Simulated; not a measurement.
Ti2O (space group P-3m1, No. 164). Coordinates: a calculation's input that goes back to an entry of the Crystallography Open Database (an earlier step may have relaxed or displaced it).

```
CELL_PARAMETERS angstrom
2.91940 0.00000 0.00000
-1.45970 2.52827 0.00000
0.00000 0.00000 4.71300
ATOMIC_POSITIONS crystal
Ti 0.66667 0.33333 0.27874
Ti 0.33333 0.66667 0.72126
O 0.00000 0.00000 0.00000
```

Describe the stacking along c, with columns A (0, 0), B (1/3, 2/3), C (2/3, 1/3) of the hexagonal mesh.

O(A) – Ti(C) – Ti(B) (three layers in 4.71 Å).

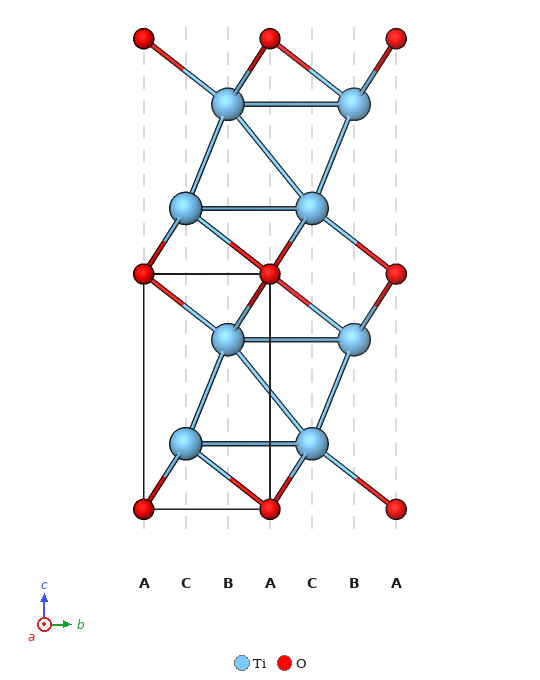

Projection along an edge of the hexagonal mesh, stacking direction c upwards. The dashed lines mark the three columns A (0, 0), B (1/3, 2/3) and C (2/3, 1/3). The sequence starts with the first layer at or above the cell's origin.

The calculation behind this (3 atoms in its input) took 32 s (wall time) on one thread (processor not recorded). The program was a development build.
